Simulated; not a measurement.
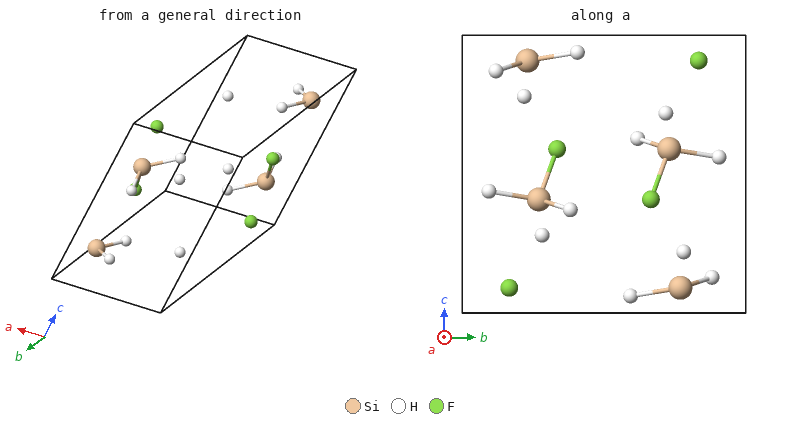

Drawn in the ball-and-stick manner and seen from a general direction and along the a axis. The edges of the conventional unit cell are marked.

Unit-cell dimensions: a = 4.87 Å, b = 7.99 Å, c = 8.65 Å, α = 90.00°, β = 115.07°, γ = 90.00°.

Question: Formula?

Answer: SiH₃F. The cell holds 4 Si, 12 H, 4 F, counting shared atoms by their share.

Question: Determine the space group.

Answer: P2_1/c (No. 14), with Si on 4e, H on 4e, H on 4e, H on 4e and F on 4e.

Question: What is the topology of the bonding, in broad terms?

Answer: The bonds build separate SiH3F groups.

The initial geometry was a structure listed in the Materials Project. Earlier steps of the study may have refined or changed the cell and positions. It was run through an electronic-structure code as a DFT input.

Cost: the run behind this (20 atoms in its input) took 43 s of wall time on one thread of Intel Xeon Platinum 8488C (Sapphire Rapids). The host was shared, and the program was a development build.
